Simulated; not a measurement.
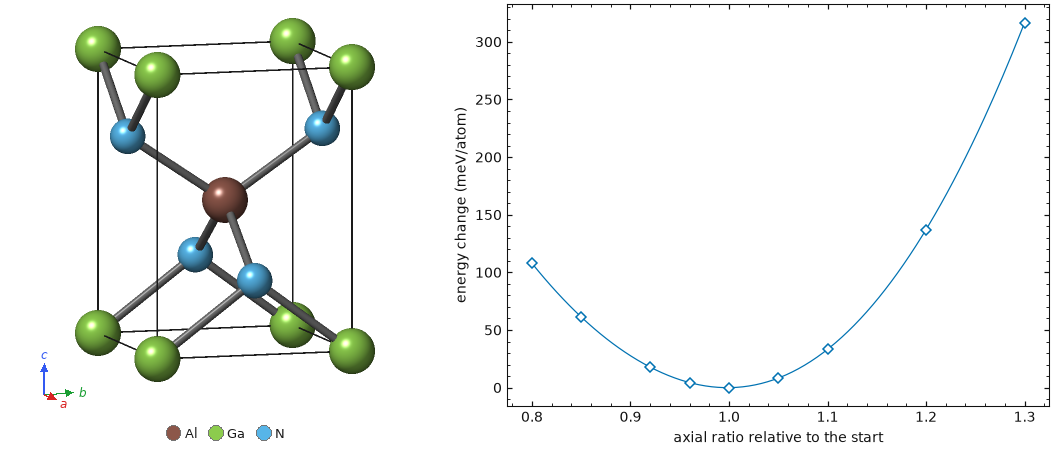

Energy change against relative axial ratio for AlGaN₂, space group P-4m2 (No. 115). The cell is drawn beside the plot.

The energy change is 108 meV/atom at relative axial ratio 0.80 and 317 meV/atom at 1.30; the lowest computed point is at relative axial ratio 1.00 (0 meV/atom).

Calculation: deformation of a crystal at fixed volume, lengths along the axis scaled against those across it, fractional coordinates fixed, by plane-wave density functional theory with PAW datasets, free energies less that of the undisturbed cell; scalar-relativistic. Level: LDA, no spin polarisation.

- wave cutoff: 420 eV
- k mesh: 8×8×6
- occupations: Gaussian
- smearing width: 0.05 eV
- k shift: (0, 0, 0) (mesh steps)
- start: as given
- path: tetragonal
- axis direction: (0, 0, 1) (Cartesian unit vector)

The given structure:
```xyz
4
Lattice="3.1409 0.0000 0.0000 0.0000 3.1409 0.0000 0.0000 0.0000 4.4238" Properties=species:S:1:pos:R:3 pbc="T T T"
Al    1.5704    1.5704    2.2119
Ga    0.0000    0.0000    0.0000
N     1.5704    0.0000    3.2660
N     0.0000    1.5704    1.1579
```

Caveats: reference crystal is not relaxed; the atomic fractions, and in a volume scan the shape, are frozen while scaling, which makes layered, chain and framework solids too stiff.

Cost: 9 of the runs behind this (LDA single point; inputs of 4 atoms) took 4.6 to 8.7 s of wall time each (median 5.9 s), on one thread of AMD EPYC (Zen 3). Launch command: `dft run input.yaml --threads 1 --pin off --max-ram 2560MiB --backend cpu --events-out ev --progress --plain --runs-dir out`. The hosts were shared, so the times are rough. The program was a development build.
